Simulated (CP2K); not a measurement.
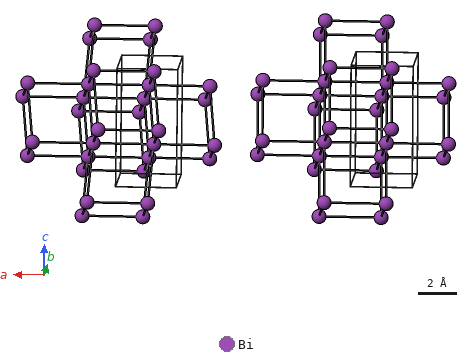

Two geometries of solid Bi (set up in P2/m), drawn at one scale. One is the start of a relaxation, the other its converged end. Style: ball-and-stick. Shown: the cell of the calculation, repeated 2 × 1 × 1 with one cell outlined, from a free direction.

Theory: Kohn-Sham DFT of a periodic cell, BEEF-vdW, GTH-PBE with UZH-TZVP basis (CP2K). Settings: k-point mesh 6 × 6 × 3; occupations fermi-dirac; smearing width 0.05 eV; target pressure 0 GPa; optimiser BFGS; no spin polarisation.

Q: Which of the two is the end point?

A: The right one is the relaxed one. The run lets cell and atoms move. After 24 geometry steps the energy has fallen by 31.7 meV per atom. The largest force component goes from 0.064 to 0.0032 eV/Å. The largest moves relative to the cell, 0.15 Å, are those of Bi atoms. The volume changes by +7.4 %, with a 3.238 → 3.306 Å (+2.1 %), b 3.222 → 3.306 Å (+2.6 %), c 6.444 → 6.610 Å (+2.6 %), β 90.7° → 90.4°. Among the contacts that change: Bi–Bi 3.222 → 3.306 Å, Bi–Bi 3.244 → 3.307 Å. Among the angles between lasting bonds that change: Bi–Bi–Bi 169.8° → 179.8°, Bi–Bi–Bi 95.8° → 90.3°, Bi–Bi–Bi 84.2° → 89.7°. Within 0.06 Å the space group is P2/m at the start and Pm-3m at the end; at a tighter tolerance it can be lower.

Run time: the BEEF-vdW cell relaxation behind this (2 atoms in its input) needed 7 min on one thread of Arm Neoverse V1. Launch command: `OMP_NUM_THREADS=1 cp2k.psmp -i bi_vcrelax.inp -o bi_vcrelax.out`. The host was shared, so the time is rough.
